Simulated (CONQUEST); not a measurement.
System: SnP, space group I4mm (No. 107).

Starting cell:
```
CELL_PARAMETERS angstrom
3.84068 0.00000 0.00000
0.00000 3.84068 0.00000
0.00000 0.00000 6.07008
ATOMIC_POSITIONS crystal
Sn 0.00000 0.00000 0.00061
Sn 0.50000 0.50000 0.50061
P 0.00000 0.00000 0.57139
P 0.50000 0.50000 0.07139
```

Computed with CONQUEST 1.3: DFT in numerical atomic orbitals with pseudopotentials, no spin polarisation; energies at scaled volumes of the given cell, shape and fractions fixed, counted from the fit's minimum, third-order Birch-Murnaghan fit. Level: PBE.

| setting | value |
| --- | --- |
| k mesh | 7×7×5 |
| occupations | Fermi–Dirac |
| smearing width | 0.05 eV |
| potentials | PseudoDojo NC PBE |
| program settings | basis DZP, grid points 36,36,60 |

What does the calculation give for the energy against volume? The volume takes the values 21.04, 21.49, 21.94, 22.38, 22.83, 23.28, 23.73 Å³/atom.

A third-order Birch–Murnaghan fit gives V0 = 23.13 Å³/atom, B0 = 71.3 GPa. The energy is 47.35 meV/atom at volume 21.04 Å³/atom and 3.28 meV/atom at 23.73 Å³/atom; the lowest computed point is at volume 23.28 Å³/atom (0.34 meV/atom).

```json
{"volume (Å³/atom)": "21.04", "energy (meV/atom)": "47.35"}
{"volume (Å³/atom)": "21.49", "energy (meV/atom)": "28.47"}
{"volume (Å³/atom)": "21.94", "energy (meV/atom)": "14.72"}
{"volume (Å³/atom)": "22.38", "energy (meV/atom)": "5.51"}
{"volume (Å³/atom)": "22.83", "energy (meV/atom)": "0.79"}
{"volume (Å³/atom)": "23.28", "energy (meV/atom)": "0.34"}
{"volume (Å³/atom)": "23.73", "energy (meV/atom)": "3.28"}
```

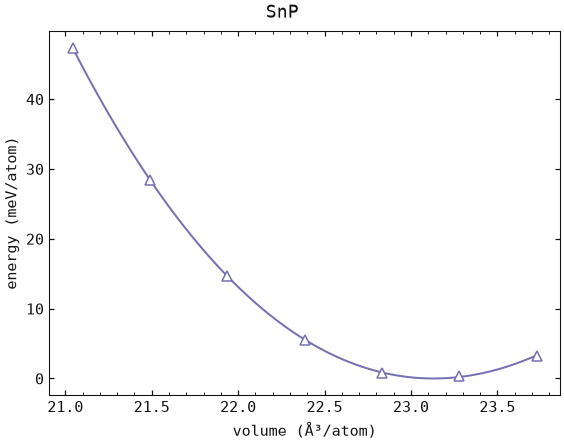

Note: shape and atomic fractions are frozen while scaling, which makes layered, chain and framework solids too stiff.

The PBE equation of state behind this took 6.3 min on one thread of Intel Xeon 6975P-C (Granite Rapids). The host was shared with other jobs.
